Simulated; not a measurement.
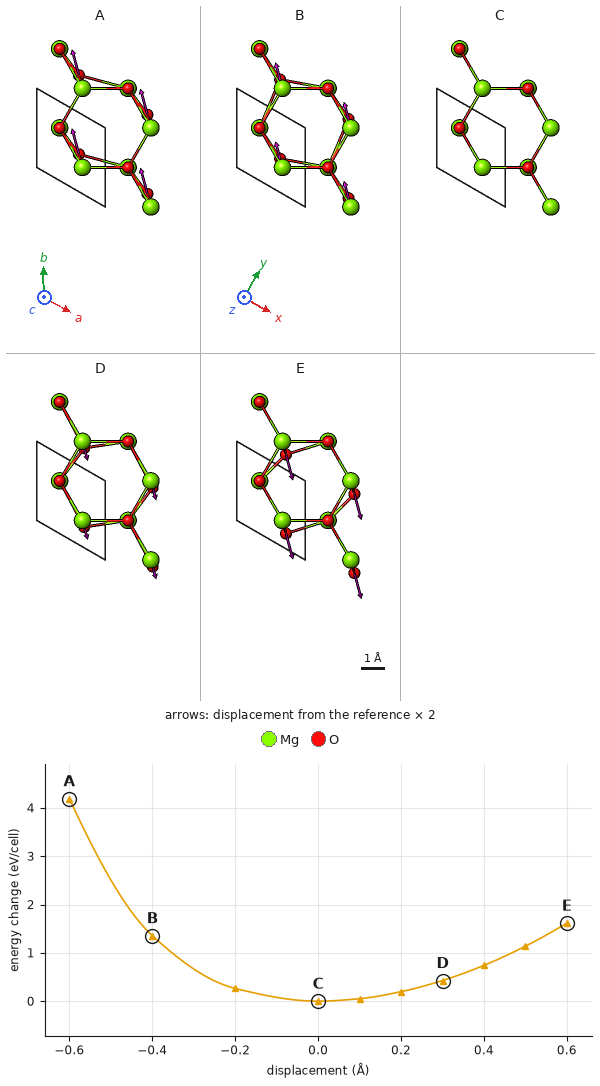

A scan of solid MgO (P6_3/mmc): an O atom (one in each cell of 4 atoms) is moved along Cartesian [1 -1 0], all else fixed. The lettered frames are marked on the plot. The picture is a ball-and-stick view of the cell of the calculation, repeated 2 × 2 × 2 with one cell outlined, seen along the c axis. Purple arrows: displacements from the reference.

All numbers below come from DFT r2SCAN, scalar-relativistic, plane waves, PAW. Set-up: plane-wave cutoff 500 eV; k-point mesh 6 × 6 × 6; occupations gaussian; smearing width 0.05 eV; no spin polarisation. Energies (free energies at the smearing named) are counted from the relaxed crystal.

Describe the profile.

Answer. Of the computed points the lowest is at the displacement 0.00 Å, 0.00 eV/cell. The end points stand at 4.19 eV/cell (−0.60 Å) and 1.62 eV/cell (0.60 Å). A fit over the points gives a curvature at zero of about 12 eV/Å². The well is lopsided: at ±0.60 Å the energy is 2.6 times higher on the negative side. At the highest point the shortest interatomic distance is 1.44 Å, against 2.01 Å in the reference. The distortion takes the space group from P6_3/mmc to Pm.

Timing: 9 of the runs behind this (r2SCAN single point; inputs of 4 atoms) needed 4.6 to 15 s of wall time each (median 14 s), on one thread of Arm Neoverse V2. Launch command: `dft run input.yaml --threads 1 --pin off --max-ram 2560MiB --backend cpu --events-out ev --progress --plain --runs-dir out`. The hosts were shared, and the program was a development build.
